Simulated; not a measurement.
# Single-point calculation of TiO2 (part 1 of 2)

- system: TiO2 (slab, 24 atoms in the cell)
- method: DFT PBEsol, scalar-relativistic, plane waves, PAW, no spin polarisation

The structure derives from an entry of the Crystallography Open Database. It belongs to a series of runs on one base structure; here: (1 1 0) slab cut from the bulk. Figures and captions count atoms from 1; the log counts them from 0 in places.

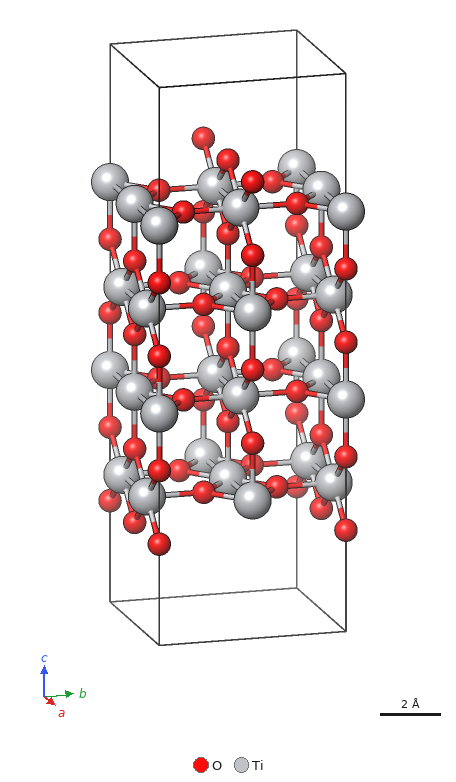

The input geometry (ball-and-stick view of the 2 × 1 repeat of the cell, with the vacuum cut short, seen slightly off an axis). Near neighbours in the crystal (not all of them lie inside the picture): O has 2 Ti at 1.94 Å; Ti has 5 O at 1.94 to 1.98 Å and 2 Ti at 2.94 Å; Ti has 6 O at 1.94 to 1.98 Å and 2 Ti at 2.94 Å; O has 3 Ti at 1.94 to 1.98 Å.

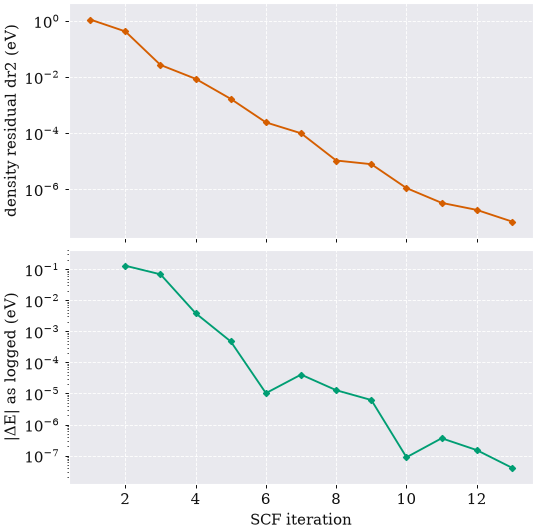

Convergence of the self-consistent field: density residual dr2 and size of the energy change against the SCF iteration. The residual falls at every step.

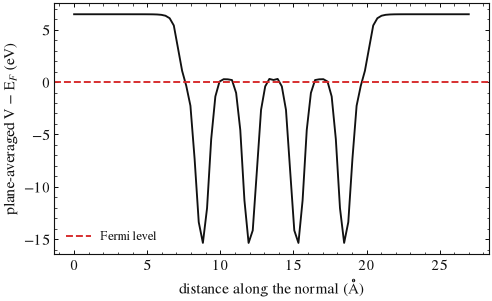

Plane average of the electrostatic potential energy of an electron across the cell, from the Fermi level. The vacuum level lies 6.47 eV above the Fermi level.

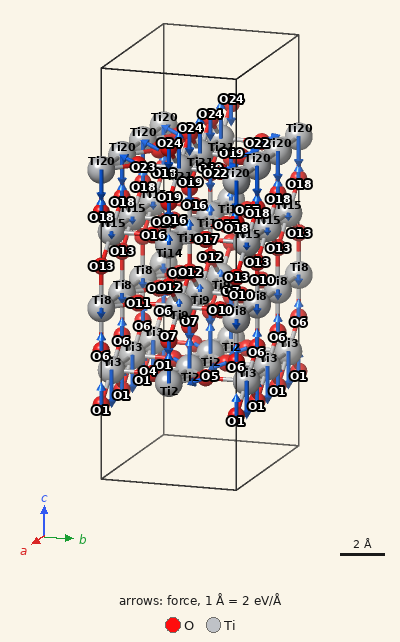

Forces on the atoms as blue arrows (ball-and-stick view of the 3 × 1 repeat of the cell, with the vacuum cut short, seen slightly off an axis; atoms are numbered from 1 in the order of the input). The largest act on Ti3, Ti21 (3.58 eV/Å); Ti2, Ti20 (2.94 eV/Å); O1, O24 (2.13 eV/Å); O4, O5, O22, O23 (1.97 eV/Å), among others. The geometry is not a stationary point of this energy.

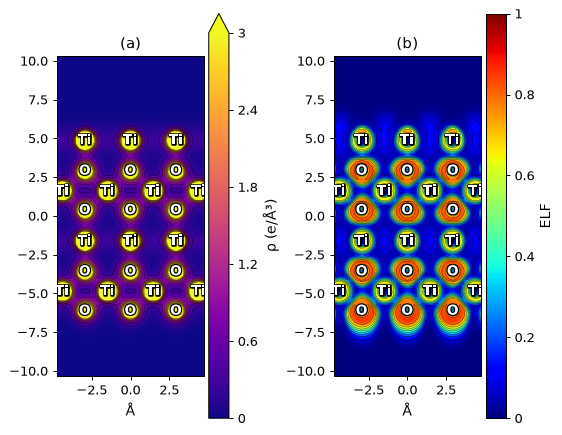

(a) valence charge density (pseudo); (b) electron localisation function on the (010) plane of the calculation cell, a cut from vacuum to vacuum. Ti–O (1.94 Å): the density is about 0.77 e/Å³ at the midpoint; the ELF is about 0.25 at the midpoint. Ti–Ti (2.94 Å): ρ at the midpoint is about 0.28 e/Å³; the ELF is about 0.15 at the midpoint. The density dies away to nearly zero in the vacuum. The strong features right at Ti lie inside the PAW spheres (semicore, d or f shells) and say nothing about bonding. In a PAW calculation such maps are meaningful between the atoms, not at the nuclei.

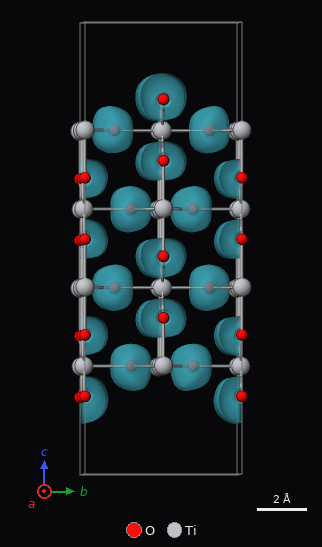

Isosurface of the electron localisation function at 0.65 (cyan), seen at an oblique angle. Core shells and regions of very low density are left out. Sticks mark near contacts. Counts are for one cell; the picture repeats the cell along the surface. Along the contacts the grid gives the following. Ti–O (1.94 Å): the ELF is about 0.25 at the midpoint. Ti–Ti (2.94 Å): the ELF is about 0.10 at the midpoint.

The input that produced these results follows, with the program's output.

### Input
```yaml
crystal:
  lattice:
    - [2.9389940238, 0.0, 0.0]
    - [0.0, 6.4930046438, 0.0]
    - [0.0, 0.0, 27.279067251]
  atoms:
    - { symbol: O, position: [0.0, 0.0, 0.2749360867] }
    - { symbol: Ti, position: [0.0, 0.5, 0.3214838712] }
    - { symbol: Ti, position: [0.5, 0.0, 0.3214838712] }
    - { symbol: O, position: [0.5, 0.3044387441, 0.3214838712] }
    - { symbol: O, position: [0.5, 0.6955612559, 0.3214838712] }
    - { symbol: O, position: [0.0, 0.0, 0.3680316557] }
    - { symbol: O, position: [0.0, 0.5, 0.3939468393] }
    - { symbol: Ti, position: [0.0, 0.0, 0.4404946237] }
    - { symbol: Ti, position: [0.5, 0.5, 0.4404946237] }
    - { symbol: O, position: [0.5, 0.8044387441, 0.4404946237] }
    - { symbol: O, position: [0.5, 0.1955612559, 0.4404946237] }
    - { symbol: O, position: [0.0, 0.5, 0.4870424082] }
    - { symbol: O, position: [0.0, 0.0, 0.5129575918] }
    - { symbol: Ti, position: [0.0, 0.5, 0.5595053763] }
    - { symbol: Ti, position: [0.5, 0.0, 0.5595053763] }
    - { symbol: O, position: [0.5, 0.3044387441, 0.5595053763] }
    - { symbol: O, position: [0.5, 0.6955612559, 0.5595053763] }
    - { symbol: O, position: [0.0, 0.0, 0.6060531607] }
    - { symbol: O, position: [0.0, 0.5, 0.6319683443] }
    - { symbol: Ti, position: [0.0, 0.0, 0.6785161288] }
    - { symbol: Ti, position: [0.5, 0.5, 0.6785161288] }
    - { symbol: O, position: [0.5, 0.8044387441, 0.6785161288] }
    - { symbol: O, position: [0.5, 0.1955612559, 0.6785161288] }
    - { symbol: O, position: [0.0, 0.5, 0.7250639133] }
basis:
  ecutwfc: 420
kpoints:
  mp_grid: { grid: [9, 4, 1] }
hamiltonian:
  xc: pbesol
scf:
  occupations: { method: gaussian, width: 0.05 }
output:
  forces: true
  stress: true
  eigenvalues: true
  write_density: true
  write_potential: true
  elf: true
  volumetric_format: npy
efield:
  axis: 3
  dipole_correction: true
  ramp_width: 0.04
```

Launched with:
```bash
dft run input.yaml --threads 2 --pin off --max-ram 5120MiB --backend cpu --events-out ev --progress --plain --runs-dir out
```

### What the program printed
```
Engine: dft, x86_64-unknown-linux-gnu
Pseudopotentials: kind: paw
Pseudopotential: O, paw, valence charge 6, recommended cutoff 420 eV (normal), O.paw
Pseudopotential: Ti, paw, valence charge 12, recommended cutoff 420 eV (normal), Ti.paw
Functional definition: PBEsol
  exchange = pbesol_x
  correlation = pbesol_c
Crystal: 24 atoms, lattice volume = 520.564 Å³
Basis set: ecut = 420 eV, 10107 PW (Γ), exchange–correlation on 40×90×384 points (8 copies of the dense FFT grid, shifted against one another)
Bands: 120, of which v1, the nominal top of the filled ones, is band 96 counted from 1 (95 counted from 0)
Symmetry: 4 space group operations
k-points: 15 of 36
Non-local potential: O, projectors of the file, l = 0: 2, l = 1: 2, l = 2: 1
Non-local potential: Ti, projectors of the file, l = 0: 3, l = 1: 2, l = 2: 3, l = 3: 1
PAW form: soft (Blöchl's): semilocal exchange-correlation on the pseudo side does not see the compensation charge
PAW frozen core: O, regenerated for the run's functional, and the local potential with it (the file was generated under x = pbe(κ = 0.804, μ = 0.2195149727645171), c = pbe(β = 0.06672455060314922))
PAW frozen core: Ti, regenerated for the run's functional, and the local potential with it (the file was generated under x = pbe(κ = 0.804, μ = 0.2195149727645171), c = pbe(β = 0.06672455060314922))
PAW one-centre angular grid: O, 110 points (default); XC on 64 Gauss nodes
PAW one-centre angular grid: Ti, 590 points (default); XC on 64 Gauss nodes
Initial density: superposition of atomic densities (neutral atoms: chi_scale 0, normalization atom), corrected by the library's trained network
Initial wavefunctions: pseudopotential atomic-orbital guess
Functional: x = pbesol(κ = 0.804, μ = 0.12345679012345678), c = pbesol(β = 0.046)
```

Cost: the PBEsol single point behind this (24 atoms in its input) took 1.7 min of wall time on 2 threads of Intel Xeon Platinum 8259CL (Skylake/Cascade Lake), with a peak memory of 1.4 GiB. The host was shared, so the time is rough. The program was a development build.
